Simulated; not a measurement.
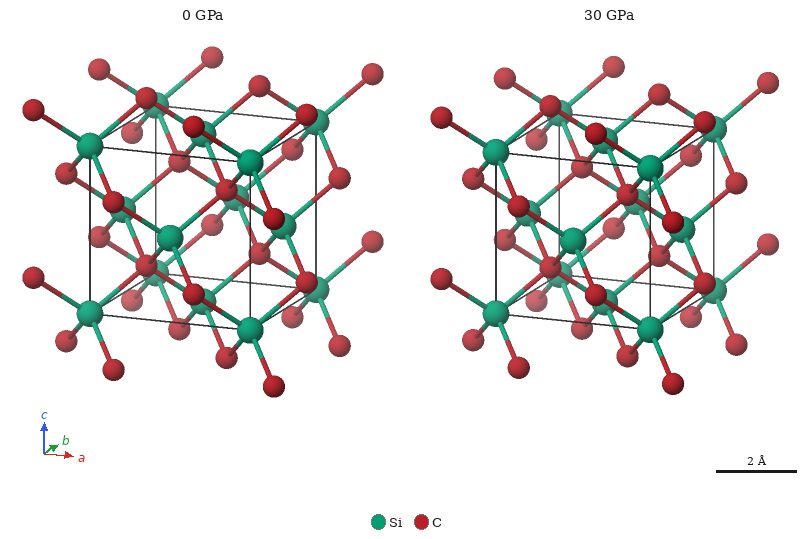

A crystal of SiC (set up in F-43m), relaxed (cell and atoms) at several target pressures. The picture shows the first and the last member. The picture is a ball-and-stick view of the conventional cell (4 times the calculation's cell), seen slightly off an axis. Lengths and directions refer to the drawn axes.

Computed with an electronic-structure code: PBE, built-in PAW. Set-up: plane-wave cutoff 420 eV; k-point mesh 10 × 10 × 10; occupations fermi-dirac; smearing width 0.05 eV; no spin polarisation; cell and atoms relaxed; force threshold 0.01 eV/Å.

```tsv
pressure (GPa)	volume (Å³/atom)	a (Å)
0	10.502	4.380
2	10.404	4.366
5	10.269	4.347
10	10.057	4.317
20	?	?
30	9.377	4.218
```

### Fill in the missing row.

Murnaghan's form V = V₀(1 + B′P/B₀)^(−1/B′), with V₀ = 10.502 Å³ from the row at zero pressure, fits the other rows with B₀ = 213 GPa and B′ = 3.72 (largest miss 0.002 Å³). At 20 GPa it gives 10.502 × (1 + 3.72 × 20/213)^(−1/3.72) = 9.689 Å³ per atom. The calculation gives 9.690 Å³/atom (a = 4.264 Å). The estimate is 0.001 Å³/atom too low. From the first member to the last: C–Si 1.896 → 1.826 Å.

The whole series:

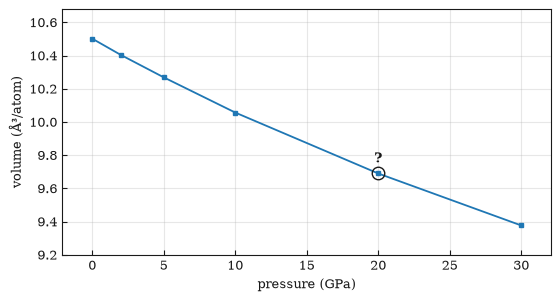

Whether another phase lies lower wasn't checked.

Run times: 6 timed runs behind this (PBE cell relaxation; inputs of 2 atoms) took 2.3 to 4.1 s of wall time each (median 3.6 s), on 2 threads of Arm Neoverse V2. Launch command: `dft run input.yaml --threads 2 --pin off --max-ram 5632MiB --backend cpu --events-out ev --progress --plain --runs-dir out`. The hosts were shared with other jobs. The program was a development build.
